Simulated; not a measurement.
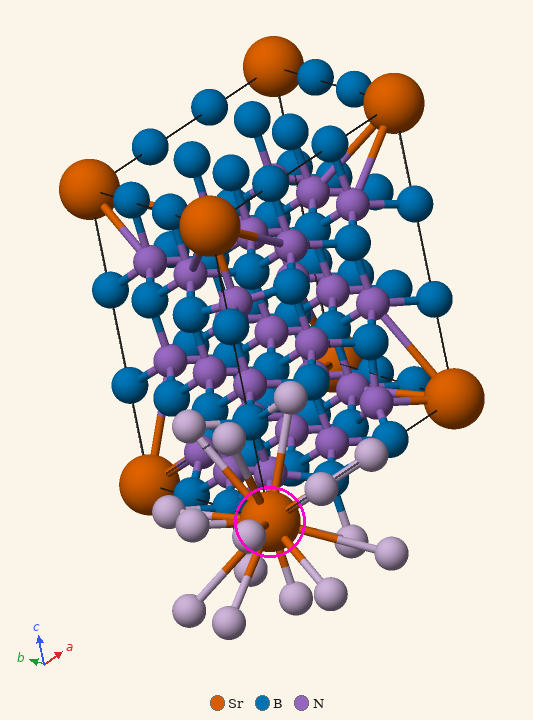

Crystal structure, ball-and-stick style, seen slightly off an axis. Thin lines show the simulation cell, with boundary atoms drawn in all their periodic places. The neighbours of the ringed atom that lie outside the box are added in fainter colours.

The cell is given by a = 7.669 Å, b = 7.669 Å, c = 7.669 Å, α = 60.00°, β = 60.00°, γ = 60.00°.

A stick is drawn for B–N up to 1.80 Å, N–Sr up to 3.46 Å (cut-off distances).

The composition is SrB$_{26}$N$_{27}$.

Q: What are the crystal system and the lattice centring?

A: Face-centred cubic.

Q: How many neighbours does B have, and of what kind?

A: Each B has four N in a distorted tetrahedral arrangement at about 1.5 to 1.6 Å.

Q: What kind of network do the bonds form?

A: The bonds build a three-dimensional framework.

The structure comes from a structure as deposited in the Crystallography Open Database, repeated into a supercell with a point defect put in. The atoms were relaxed in a fixed cell with the program, DFT, PBE, plane-wave PAW, scalar-relativistic.

At this level of theory the cell isn't at rest (compressed, at 26 GPa), so its distances can differ from those at equilibrium, the more so the softer the solid.

A run of the calculation behind this (54 atoms in its input) took 2.4 min of wall time on one thread of Arm Neoverse V2. Command: `dft run input.yaml --threads 1 --pin off --max-ram 3072MiB --backend cpu --events-out ev --progress --plain --runs-dir out`. The host was shared, so the time is rough. The program was a development build.
